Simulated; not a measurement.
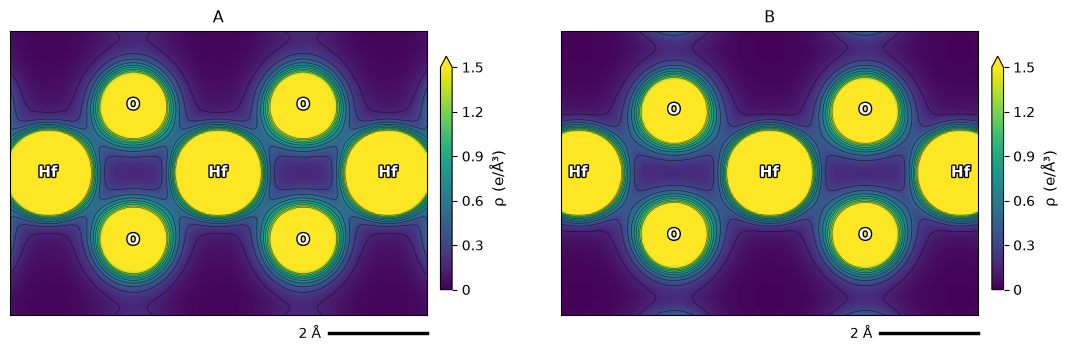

HfO₂. The valence electron density of two cells that differ in size and shape, on the (11̄0) plane of each (indices in the axes of the calculation cell), at one length scale and on one colour scale: B has 13.0 Å³ an atom and A 11.1.

Space group I4/mmm.

Level of theory: DFT PBE, scalar-relativistic, plane waves, PAW.

The density is the valence pseudo-density of a PAW calculation; it isn't the true density close to the nuclei.

**What does the compression do to the bonding and the properties?**

From the larger cell to the smaller, the shortest Hf–O contact goes from 2.33 to 2.22 Å, and the density at its midpoint from 0.41 to 0.54 e/Å³; the pressure goes from −28 to −0.9 GPa; the Kohn–Sham gap goes from 2.6 eV to 2.1 eV.

Timing: of two timed runs behind this (PBE single point; inputs of 3 atoms), the shorter took 2.5 s of wall time and the longer 2.6 s, on one thread of Intel Xeon Platinum 8488C (Sapphire Rapids). The hosts were shared with other jobs. The program was a development build.
